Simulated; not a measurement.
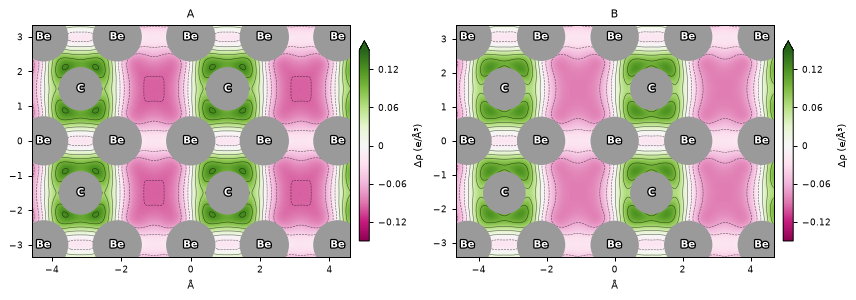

Be$_{2}$C: deformation density on the (011) plane of the conventional cell at two volumes, with the same fractional coordinates and one colour scale. Grey discs cover the cores. Panel A has 94 % of the volume of panel B.

Space group Fm-3m.

All numbers below come from DFT PBE, scalar-relativistic, plane waves, PAW.

Question: What changes between the database cell and the scaled one?

Answer: From B to A, Be–Be goes from 2.17 to 2.12 Å, and Δρ at its midpoint stays at −0.02 e/Å³. The pressure is 0 GPa in B and 14 GPa in A. The rearranged charge is 0.17 e an atom in B and 0.17 e in A.

Run times: 16 s (base cell) and 16 s (scaled cell), on 1 thread of Intel(R) Xeon(R) 6975P-C (Granite Rapids), on a shared host.
